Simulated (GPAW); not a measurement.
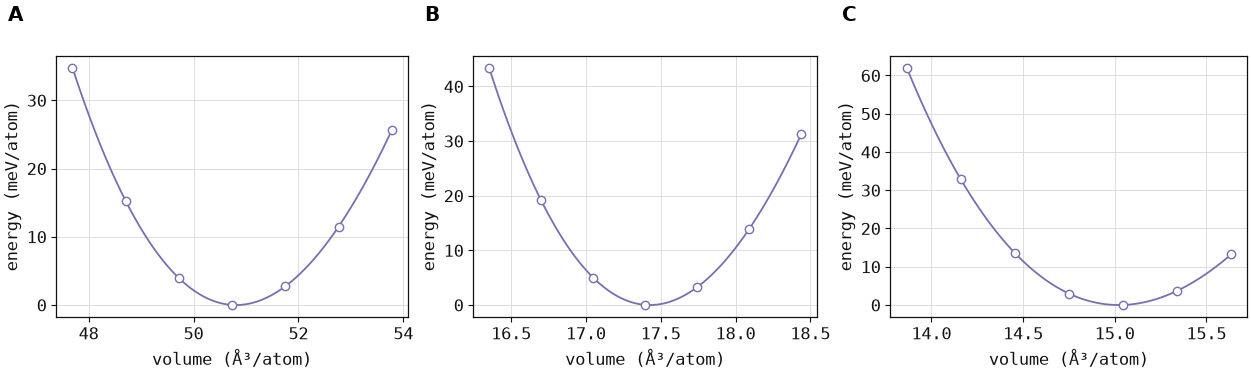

Each panel shows the energy against volume for one of these solids: MoS₂, P-6m2 (No. 187); Pd, Fm-3m (No. 225); TaAs, I4_1md (No. 109).

How it was computed, with GPAW 26.7.0: PAW DFT in plane waves, on a grid or in atomic orbitals, no spin polarisation; energies at scaled volumes of the given cell, shape and fractions fixed, counted from the fit's minimum, third-order Birch-Murnaghan fit. Level: r2SCAN.

Question: Which panel belongs to which solid?

Answer: A is MoS₂ (energy from 0.05 meV/atom to 34.79 meV/atom, V0 50.81 Å³/atom, B0 52.2 GPa); B is TaAs (energy from 0.04 meV/atom to 43.44 meV/atom, V0 17.43 Å³/atom, B0 188 GPa); C is Pd (energy from 0.02 meV/atom to 62.05 meV/atom, V0 15.02 Å³/atom, B0 186 GPa).

For MoS₂, limits of the calculation: the atomic fractions, and in a volume scan the shape, are frozen while scaling, which makes layered, chain and framework solids too stiff.

For TaAs, limits of the calculation: the atomic fractions, and in a volume scan the shape, are frozen while scaling, which makes layered, chain and framework solids too stiff.

Cost: 3 timed runs behind this (r2SCAN equation of state) needed 2.1 to 27 min of wall time each, on 1 to 4 threads or MPI ranks of various AMD EPYC, Arm Neoverse and Intel Xeon processors. The hosts were shared with other jobs.
